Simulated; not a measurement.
Structure data:

```
CELL_PARAMETERS angstrom
2.50966 0.00000 0.00000
-1.25483 2.17343 0.00000
0.00000 0.00000 7.26372
ATOMIC_POSITIONS crystal
B 0.33333 0.66667 0.25000
B 0.66667 0.33333 0.75000
N 0.33333 0.66667 0.75000
N 0.66667 0.33333 0.25000
```

Work out the structure from the coordinates.

The structure is one of BN. The symmetry is that of P6_3/mmc (No. 194), on a primitive hexagonal lattice. The cell has 4 atoms, namely 2 B, 2 N. The polyhedra are BN3 triangles; they share corners. The neighbours of B are three N in a trigonal planar arrangement at 1.45 Å. N bonds to three B in a trigonal planar arrangement at 1.45 Å. The contacts within bonding distance build BN layers parallel to (001).

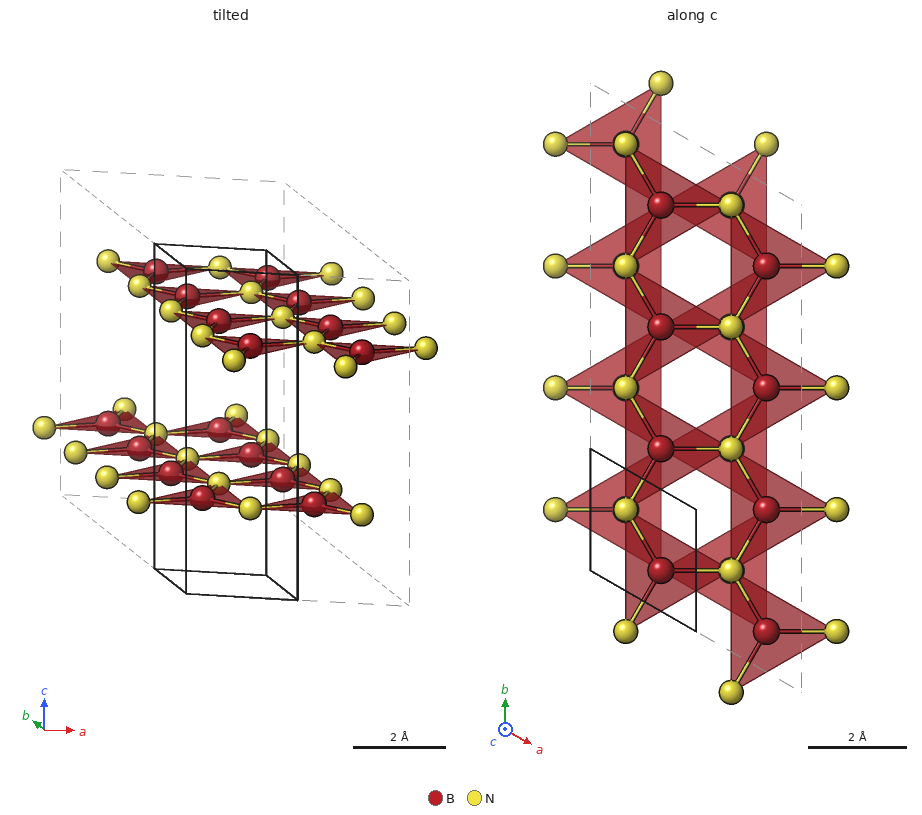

The crystal in a polyhedral representation, seen slightly off an axis and along the c axis. The solid box is one conventional unit cell, and 2×4×1 cells are shown. Some atoms of the next cells are drawn as well. Colours: boron red, nitrogen yellow.

The cell started as a structure listed in the Materials Project. It was relaxed with the program, DFT PBE, scalar-relativistic, plane waves, PAW under a constraint or pressure on the cell, so some stress remains.

The run behind this (4 atoms in its input) took 9 s of wall time on one thread of AMD EPYC 9R45 (Zen 5), with a peak memory of 0.38 GiB. The command was `dft run input.yaml --threads 1 --pin off --max-ram 2560MiB --backend cpu --events-out ev --progress --plain --runs-dir out`. The host was shared, and the program was a development build.
